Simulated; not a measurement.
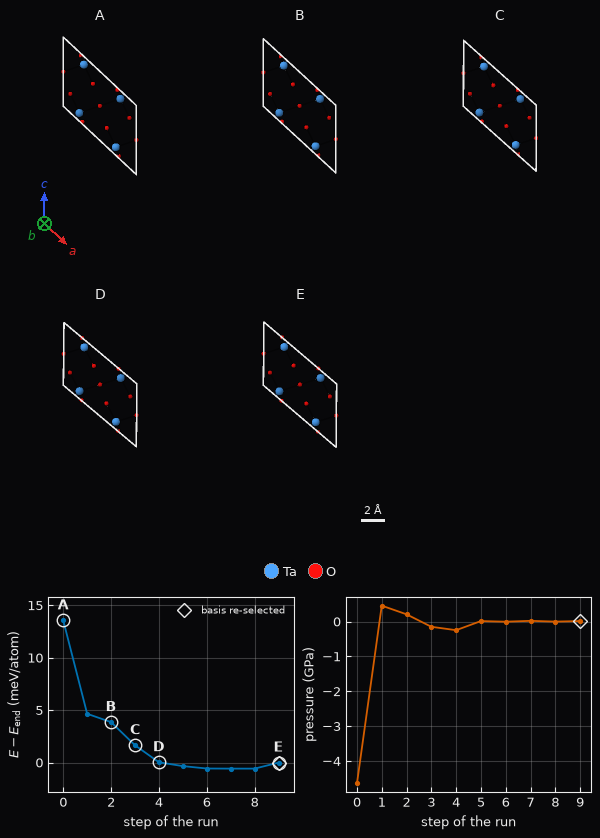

Frames of a relaxation of crystalline Ta2O5 (set up in C2), marked on the history of the run. A ball-and-stick model of the conventional cell (2 times the calculation's cell), seen along the b axis. Lengths and directions refer to the drawn axes.

The run lets cell and atoms move.

Method: Kohn-Sham DFT of a periodic cell, r2SCAN, built-in PAW.

Input file:
```yaml
crystal:
  lattice:
    - [4.418622, -3.326762, 0.0]
    - [4.418622, 3.326762, 0.0]
    - [-4.175894, 0.0, 4.459733]
  atoms:
    - { symbol: Ta, position: [0.794734, 0.768067, 0.880912] }
    - { symbol: Ta, position: [0.231933, 0.205266, 0.119088] }
    - { symbol: O, position: [0.016837, 0.502783, 0.031111] }
    - { symbol: O, position: [0.107214, 0.082077, 0.273689] }
    - { symbol: O, position: [0.917923, 0.892786, 0.726311] }
    - { symbol: O, position: [0.497217, 0.983163, 0.968889] }
    - { symbol: O, position: [0.54314, 0.45686, 0.5] }
hamiltonian:
  xc: r2scan
  pseudopotentials: { kind: paw }
kpoints:
  mp_grid: { grid: [6, 6, 6] }
scf:
  occupations: { method: fermi_dirac, width: 0.05 }
output:
  forces: true
  stress: true
  eigenvalues: true
relax:
  f_tol: 0.01
  max_steps: 40
  cell: { stress_tol: 0.05 }
```

Run as
```bash
dft run input.yaml --threads 4 --pin off --max-ram 11264MiB --backend cpu --events-out ev --progress --plain --runs-dir out
```

**Describe the path.**

An O atom moves most relative to the cell: 0.19 Å along +b. By element the largest moves are O 0.19 Å, Ta 0.02 Å. The volume changes by −6.6 %, with a 8.837 → 8.439 Å (−4.5 %), b 6.654 → 6.768 Å (+1.7 %), c 6.110 → 5.591 Å (−8.5 %), β 133.1° → 129.9°. Some distances before and after: O–Ta 1.936 → 1.898 Å, O–Ta 1.873 → 1.841 Å, Ta–Ta 3.059 → 3.031 Å, O–Ta 2.083 → 2.089 Å. Among the angles between lasting bonds that change: Ta–O–Ta 168.2° → 180.0°, Ta–O–Ta 171.0° → 180.0°, O–Ta–O 172.4° → 178.3°. The space group (tolerance 0.01 Å) goes from C2 (No. 5) to C2/m (No. 12). Over 8 accepted moves (9 points after the start) the energy falls by 13.6 meV per atom. Largest force component: 0.53 eV/Å at the start, 0.00028 eV/Å at the end. Pressure: −4.64 GPa at the start and 0.02 GPa at the end. The SCF was repeated once at an unchanged geometry on a basis and grid sized afresh for the cell, which shifted the energy by 0.6 meV per atom at most. Energy changes below include the shifts from bases selected anew. From step 0 to 2: an O atom moves most (0.03 Å), volume −3.4 %, energy −9.7 meV per atom. From step 2 to 3: O atoms move most (0.04 Å), volume −1.2 %, energy −2.2 meV per atom. From step 3 to 4: an O atom moves most (0.09 Å), volume −2.5 %, energy −1.6 meV per atom. From step 4 to 9: O atoms move most (0.03 Å), volume +0.4 %, energy 0.0 meV per atom.

Run time: the r2SCAN cell relaxation behind this (7 atoms in its input) took 3 min (wall time) on 4 threads of Arm Neoverse V1, with a peak memory of 0.91 GiB. The host was shared, and the program was a development build.
